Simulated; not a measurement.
System WS₂ (space group R3m, No. 160); source of the atomic positions: a calculation's input that goes back to an entry of the Crystallography Open Database (an earlier step may have relaxed or displaced it).

```yaml
crystal:
  lattice:
    - [3.15800, 0.00000, 0.00000]
    - [-1.57900, 2.73491, 0.00000]
    - [0.00000, 0.00000, 18.48999]
  atoms:
    - { symbol: W, position: [0.00000, 0.00000, 0.00000] }
    - { symbol: S, position: [0.00000, 0.00000, 0.24970] }
    - { symbol: S, position: [0.33333, 0.66667, 0.08567] }
    - { symbol: W, position: [0.66667, 0.33333, 0.33333] }
    - { symbol: S, position: [0.66667, 0.33333, 0.58303] }
    - { symbol: S, position: [0.00000, 0.00000, 0.41900] }
    - { symbol: W, position: [0.33333, 0.66667, 0.66667] }
    - { symbol: S, position: [0.33333, 0.66667, 0.91637] }
    - { symbol: S, position: [0.66667, 0.33333, 0.75233] }
```

Bonds are taken as S–W below 2.7 Å. The graph is simplified in the usual way: terminal and isolated atoms are pruned, two-connected atoms become edges.

What net does this leave?

The result is a binodal (3,6)-connected, two-periodic (layers) net: S is a 3-connected node; W is a 6-connected node, in the ratio 2:1. It is the net of the trigonal-prismatic layers of 2H-MoS2. The layers lie parallel to (001).

```csv
node,links,point symbol,coordination sequence
S,3,4³,3 13 9 24
W,6,4³·6¹²,6 6 18 12
```

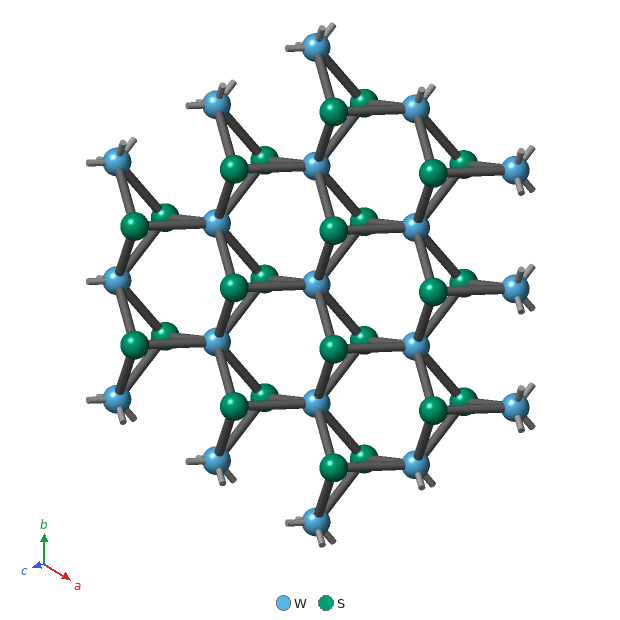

Nodes are coloured by topological kind. One layer is drawn. Edges to nodes outside the piece are drawn as stubs.

Run time: a run of the PBEsol single point behind this (3 atoms in its input) took 19 s of wall time on one thread of Arm Neoverse V2, with a peak memory of 0.45 GiB. Launch command: `dft run input.yaml --threads 1 --pin off --max-ram 2560MiB --backend cpu --events-out ev --progress --plain --runs-dir out`. The host was shared, and the program was a development build.
